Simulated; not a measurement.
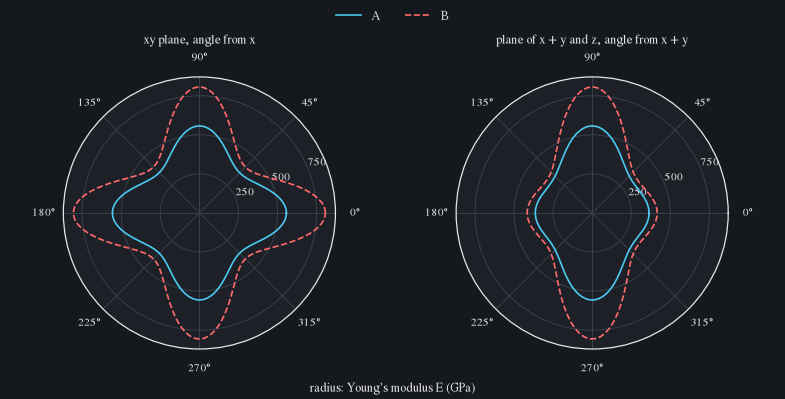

The figure compares two calculations of the directional Young's modulus. The first is for ZrN, space group Fm-3m (No. 225).

Cell as given: a = 3.221 Å, b = 3.221 Å, c = 3.221 Å, α = 60.00°, β = 60.00°, γ = 60.00°; 2 atoms.

How it was computed, with an electronic-structure code: elastic stress-strain coefficients at zero temperature from small strains of the given cell, Voigt order xx yy zz yz xz xy, Cartesian axes of the cell vectors; plane waves with PAW datasets, Γ-centred k mesh. Level: PBE, no spin polarisation.

```csv
setting,value
wave cutoff,420 eV
k mesh,16×16×16
occupations,Fermi–Dirac
smearing width,0.15 eV
ions,relaxed
strain amplitude,0.005
```

In the second, the cell is compressed by 8.1 % in volume, to 10.86 Å³/atom.

Q: Which of A and B is the second calculation, and what did the change do?

A: B. The bulk modulus rises from 278.3 to 390.4 GPa (+40 %), the shear modulus rises from 162.4 to 197.9 GPa (+22 %), the least Young's modulus over all directions rises from 326.2 to 358.1 GPa (+10 %) and the largest rises from 556.6 to 805.9 GPa (+45 %). The shift of the bulk modulus amounts to a pressure derivative K′ = −d ln K/d ln V of 4.01.

For both, limits of the calculation: metal sensitive to the k mesh; no spin polarisation, a magnetic state may lie lower.

Of two timed runs behind this (PBE elastic-constant; inputs of 2 atoms), the shorter took 58 s of wall time and the longer 78 s, on one thread of Intel Xeon at 2.7 GHz. Launch command: `dft run input.yaml --threads 1 --pin off --max-ram 3072MiB --backend cpu --events-out ev --progress --plain --runs-dir out`. The hosts were shared, so the times are rough. The program was a development build.
